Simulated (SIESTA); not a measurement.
# BaBrF: 7 runs along one coordinate

System: BaBrF (P4/nmm, 6 atoms in the cell).
Method: Kohn-Sham DFT of a periodic cell, PBE, PseudoDojo 0.4 standard, converted to PSML, no spin polarisation (SIESTA 5.4.2).

The 7 runs differ only in the geometry, by an even scaling of the cell at fixed fractional positions. The structure derives from an entry of the Crystallography Open Database.

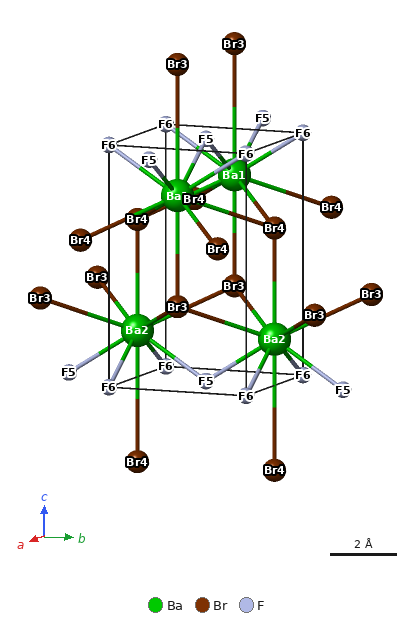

Figure 1. The structure of run 4 (ball-and-stick view of the cell of the calculation, seen slightly off an axis; bonded neighbours outside the cell are drawn too; atoms are numbered from 1 in the order of the input). An atom can appear more than once, as a periodic image.

## Input of run 4
```
SystemName                      BaBrF
SystemLabel                     BaBrF
NumberOfSpecies                 3
NumberOfAtoms                   6
%block ChemicalSpeciesLabel
  1  56 Ba
  2  35 Br
  3   9 F
%endblock ChemicalSpeciesLabel

LatticeConstant                 1.0 Ang
%block LatticeVectors
     4.5080000000     0.0000000000     0.0000000000
     0.0000000000     4.5080000000     0.0000000000
     0.0000000000     0.0000000000     7.4410000000
%endblock LatticeVectors
AtomicCoordinatesFormat         Fractional
%block AtomicCoordinatesAndAtomicSpecies
     0.0000000000     0.5000000000     0.8089000000  1  Ba
     0.5000000000     0.0000000000     0.1911000000  1  Ba
     0.0000000000     0.5000000000     0.3503000000  2  Br
     0.5000000000     0.0000000000     0.6497000000  2  Br
     0.5000000000     0.5000000000     0.0000000000  3  F
     0.0000000000     0.0000000000     0.0000000000  3  F
%endblock AtomicCoordinatesAndAtomicSpecies

%block kgrid.MonkhorstPack
    6   0   0  0.0
    0   6   0  0.0
    0   0   4  0.0
%endblock kgrid.MonkhorstPack
XC.Functional                   GGA
XC.Authors                      PBE
PAO.BasisSize                   DZP
PAO.EnergyShift                 0.003 Ry
Mesh.Cutoff                     800 Ry
OccupationFunction              FD
ElectronicTemperature           0.05 eV
MaxSCFIterations                120
SCF.MustConverge                false
SCF.Mixer.Method                Pulay
SCF.Mixer.Weight                0.25
SCF.Mixer.History               8
SCF.DM.Tolerance                5.0e-05
SCF.H.Tolerance                 1.0e-03 eV
WriteForces                     true
Charge.Mulliken                 end
Charge.Hirshfeld                end
Charge.Voronoi                  end
SaveRho                         true
SaveElectrostaticPotential      true
%block PAO.Basis
  Ba 5
  n=5 0 2
    4.395 0.000
  n=6 0 2
    9.500 0.000
  n=5 1 2
    5.243 0.000
  n=6 1 1
    9.500
  n=5 2 1
    7.000
%endblock PAO.Basis
```

Command:
```bash
siesta < BaBrF.fdf > BaBrF.out 2>&1
```

Run 6 has the same physical settings and fractional positions; its lattice vectors (Å) are:
```
   4.567323    0.000000    0.000000
   0.000000    4.567323    0.000000
   0.000000    0.000000    7.538919
```

## Results, with one run withheld

```csv
run,volume per atom (Å³),"free energy per atom, from the lowest run given (meV)",pressure (GPa),gap on the mesh (eV)
1,23.691,40.43,5.59,5.12
2,24.195,25.00,4.25,5.15
3,24.699,13.54,3.06,5.17
4,25.203,5.69,1.96,5.18
5,25.707,1.05,1.02,5.19
6,26.211,?,?,?
7,26.715,0.00,−0.63,5.21
```

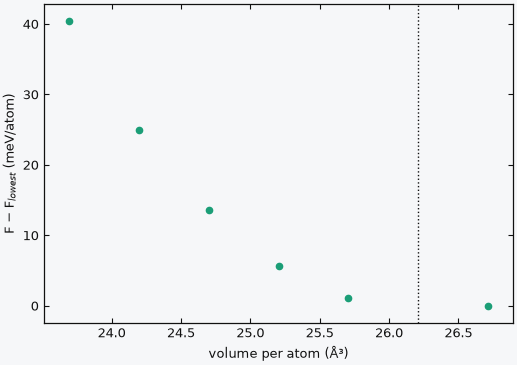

Figure 2. Free energy per atom of the runs given; the dotted line marks run 6.

Fit the runs given and predict run 6.

A cubic polynomial in V^(−2/3) (the Birch–Murnaghan form), fitted to the 6 runs given, misses them by at most 0.01 meV per atom. With x = V^(−2/3) − 0.11695 Å⁻², it reads F = 8.4034 + 4764.9 x + 6.2548e+05 x² + 2.257e+06 x³ (meV per atom). At run 6 it gives −0.76 meV per atom, and the run itself gives −0.78. The slope of the fit gives a pressure −dF/dV of 0.15 GPa there, and the run prints 0.16 GPa. The fit has its minimum at 26.305 Å³ per atom, where V d²F/dV² gives 41.5 GPa. Cell shape and fractional positions are held, so this is the stiffness under even scaling; the relaxed bulk modulus wasn't computed. The gap on the mesh goes, without turning, from 5.12 eV in run 1 to 5.21 eV in run 7; run 6 has 5.20 eV. These are gaps of this functional on this mesh, which can miss the band edges; they aren't the measured gap.

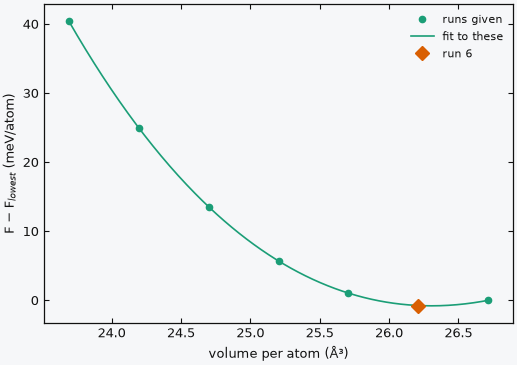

Figure 3. The fit and the withheld run.

## Some lines of the output (run 6)
```
[...]
outcell: Cell volume (Ang**3)        :    157.2651
stepf: Fermi-Dirac step function
siesta: Etot    =     -3737.444114
siesta: FreeEng =     -3737.444114
        iscf     Eharris(eV)        E_KS(eV)     FreeEng(eV)     dDmax    Ef(eV) dHmax(eV)
siesta: E_KS(eV) =            -3739.7799
siesta: E_KS - E_eggbox =     -3739.7799
siesta: Etot    =     -3739.779933
siesta: FreeEng =     -3739.779933
siesta:         Fermi =      -4.381061
siesta: Cell volume =        157.265137 Ang**3
    Orbital volume contribution        =           5.761104 eV
```

Notes: Points of doubt noted for this run: mulliken charges of long orbitals. With a small basis of atomic orbitals these values can differ much from converged plane-wave results.

Timing: 7 timed runs behind this (PBE single point; inputs of 6 atoms) needed 94 s to 1.7 min of wall time each (median 99 s), on one thread of Arm Neoverse V1. The hosts were shared, so the times are rough.
